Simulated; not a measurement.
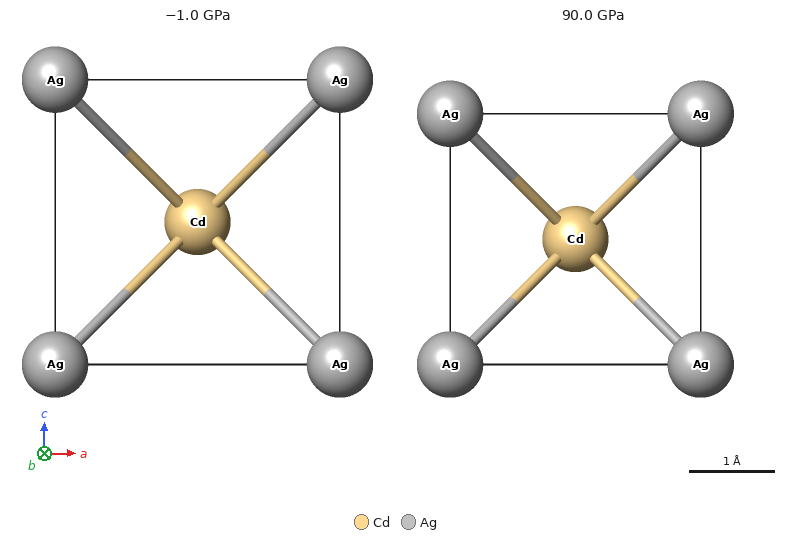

Crystalline CdAg (set up in Pm-3m), relaxed (cell and atoms) at several target pressures. The picture shows the first and the last member. The picture is a ball-and-stick view of the cell of the calculation, seen along the b axis.

Computed with an electronic-structure code: DFT r2SCAN, scalar-relativistic, plane waves, PAW. Set-up: plane-wave cutoff 500 eV; k-point mesh 12 × 12 × 12 at −1.0 to 12.0, 14 × 14 × 14 at 25.0 to 90.0 GPa; occupations gaussian; smearing width 0.1 eV; no spin polarisation; cell and atoms relaxed; force threshold 0.008 eV/Å.

| pressure (GPa) | volume (Å³/atom) | a (Å) |
| --- | --- | --- |
| −1.0 | 18.955 | 3.359 |
| 0.0 | 18.738 | 3.346 |
| 1.0 | 18.523 | 3.334 |
| 4.0 | 17.978 | 3.301 |
| 12.0 | ? | ? |
| 25.0 | 15.698 | 3.155 |
| 50.0 | 14.281 | 3.057 |
| 90.0 | 12.924 | 2.957 |

Q: One row is withheld. What does the calculation give there?

A: Murnaghan's form V = V₀(1 + B′P/B₀)^(−1/B′), with V₀ = 18.738 Å³ from the row at zero pressure, fits the other rows with B₀ = 90.6 GPa and B′ = 4.67 (largest miss 0.023 Å³). At 12.0 GPa it gives 18.738 × (1 + 4.67 × 12.0/90.6)^(−1/4.67) = 16.902 Å³ per atom. The calculation gives 16.893 Å³/atom (a = 3.233 Å). The estimate is 0.009 Å³/atom too high. From the first member to the last: Ag–Cd 2.909 → 2.561 Å.

The whole series:

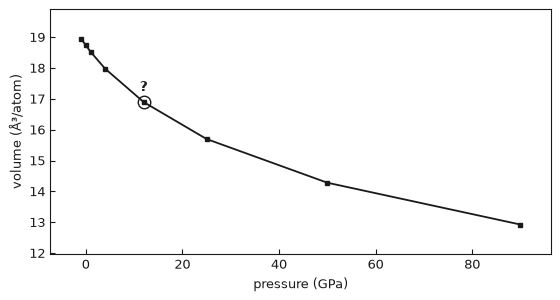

Whether another phase lies lower wasn't checked.

Run times: 8 of the runs behind this (inputs of 2 atoms) took 35 to 55 s of wall time each (median 43 s), on one thread of Arm Neoverse V1 or Arm Neoverse V2. For example: r2SCAN cell relaxation, 35 s. Launch command: `dft run input.yaml --threads 1 --pin off --max-ram 2560MiB --backend cpu --events-out ev --progress --plain --runs-dir out`. The hosts were shared, so the times are rough. The program was a development build.
